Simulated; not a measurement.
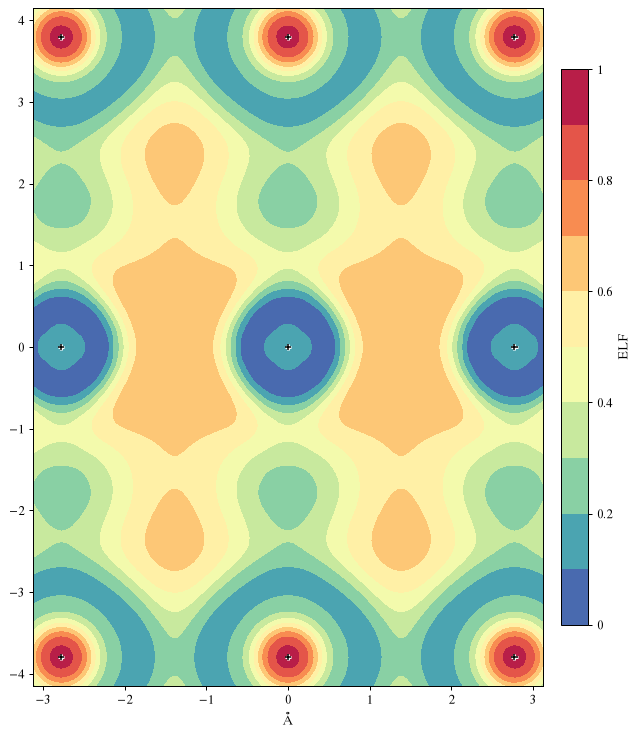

The electron localisation function on a plane through atoms (crosses mark nuclei in the plane).

Computed with DFT r2SCAN, scalar-relativistic, plane waves, PAW.

Candidates:
A. TaN, a = 2.94 Å, b = 2.94 Å, c = 2.88 Å, α = 90.00°, β = 90.00°, γ = 120.00°. Space group P-6m2.
B. Al, a = 3.19 Å, b = 3.19 Å, c = 3.19 Å, α = 90.00°, β = 90.00°, γ = 90.00°. Space group Im-3m; a cell that goes back to a database of computed crystals (as listed there, or changed since), not necessarily the ambient phase.
C. Al3Cu, a = 2.77 Å, b = 2.77 Å, c = 7.59 Å, α = 90.00°, β = 90.00°, γ = 90.00°. Space group P4/mmm; a cell that goes back to a database of computed crystals (as listed there, or changed since), not necessarily the ambient phase; computed without spin polarisation.

**Which system is this?**

Candidate C: Al3Cu on the (100) plane of the conventional cell, which holds Al and Cu. Al–Al (2.77 Å): the ELF peaks at about 0.65 between the atoms. Cu–Cu (2.77 Å): the ELF is about 0.30 at the midpoint: no shared electron pair shows on this line.

Wall times: r2SCAN single point (2 runs, 2 atoms), 2.2 to 29 s each; r2SCAN cell relaxation (4 atoms), 41 s. They ran on one thread of various AMD EPYC and Arm Neoverse processors. The times give a sense of scale, and aren't a controlled comparison. The hosts were shared, so the times are rough. The program was a development build.
